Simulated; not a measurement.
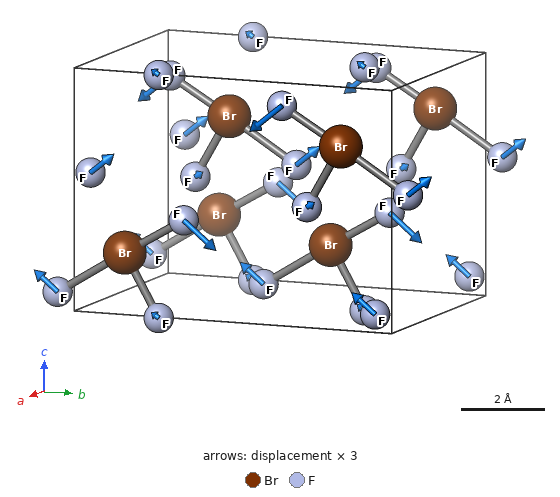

A relaxation of solid BrF3 (built on the database structure type). The starting structure is drawn; blue arrows show the displacements (the part carried along by the change of the cell is left out), magnified 3 times.

Style: ball-and-stick. Shown: the conventional cell (2 times the calculation's cell), slightly off an axis. Lengths and directions refer to the drawn axes.

All numbers below come from DFT, r2SCAN+rVV10, plane waves, PAW.

The input:
```yaml
crystal:
  lattice:
    - [2.942242296, -4.1714357194, 0.0]
    - [2.942242296, 4.1714357194, 0.0]
    - [0.0, 0.0, 5.9727258446]
  atoms:
    - { symbol: Br, position: [0.1596060129, 0.8403939871, 0.7451158552] }
    - { symbol: Br, position: [0.8403939871, 0.1596060129, 0.2451158552] }
    - { symbol: F, position: [0.948217781, 0.051782219, 0.9257905454] }
    - { symbol: F, position: [0.051782219, 0.948217781, 0.4257905454] }
    - { symbol: F, position: [0.7333586823, 0.2666413177, 0.5041642464] }
    - { symbol: F, position: [0.2666413177, 0.7333586823, 1.0041642464] }
    - { symbol: F, position: [0.654697191, 0.345302809, 0.094929353] }
    - { symbol: F, position: [0.345302809, 0.654697191, 0.594929353] }
kpoints:
  mp_grid: { grid: [6, 6, 4] }
hamiltonian:
  xc: r2scan
  dispersion: rvv10
scf:
  occupations: { method: fermi_dirac, width: 0.03 }
relax:
  f_tol: 0.01
  cell: {}
  max_steps: 120
output:
  write_density: true
  write_potential: true
  elf: true
  volumetric_format: npy
```

Launched with:
```bash
dft run input.yaml --threads 2 --pin off --max-ram 20275MiB --backend cpu --events-out ev --progress --plain --runs-dir out
```

Atoms of which element are displaced furthest, and by how much?

Answer. Fluorine: up to 0.37 Å, against 0.02 Å for bromine.

Describe the change and its energy.

Answer. Over 10 accepted moves (11 points after the start) the energy falls by 0.192 eV per cell of the calculation. Largest force component: 0.28 eV/Å at the start, 0.0051 eV/Å at the end. Pressure: −1.10 GPa at the start and −0.01 GPa at the end. At 1 point the geometry stayed and the basis and grid were re-selected for the new cell (energy shift of 21.2 meV per cell of the calculation at most each time). The largest moves relative to the cell, 0.37 Å, are those of F7 and F8. F7 goes along [0 −1 −1]. By element the largest moves are F 0.37 Å, Br 0.02 Å. The drawn cell changes as follows: a 5.884 → 5.172 Å (−12.1 %), b 8.343 → 7.325 Å (−12.2 %), c 5.973 → 6.307 Å (+5.6 %); the volume changes by −18.5 %. Some distances before and after: Br1–F3 2.068 → 2.010 Å, Br1–F6 1.786 → 1.761 Å, Br1–F8 1.790 → 1.797 Å. Among the angles between lasting bonds that change: F3–Br1–F8 178.6° → 173.4°, F3–Br1–F6 88.5° → 84.8°. The space group stays Cmc2_1 (No. 36).

The r2SCAN+rVV10 relaxation behind this (8 atoms in its input) needed 3.6 min of wall time on 2 threads of AMD EPYC 7R13 (Zen 3), with a peak memory of 0.92 GiB. The host was shared, and the program was a development build.
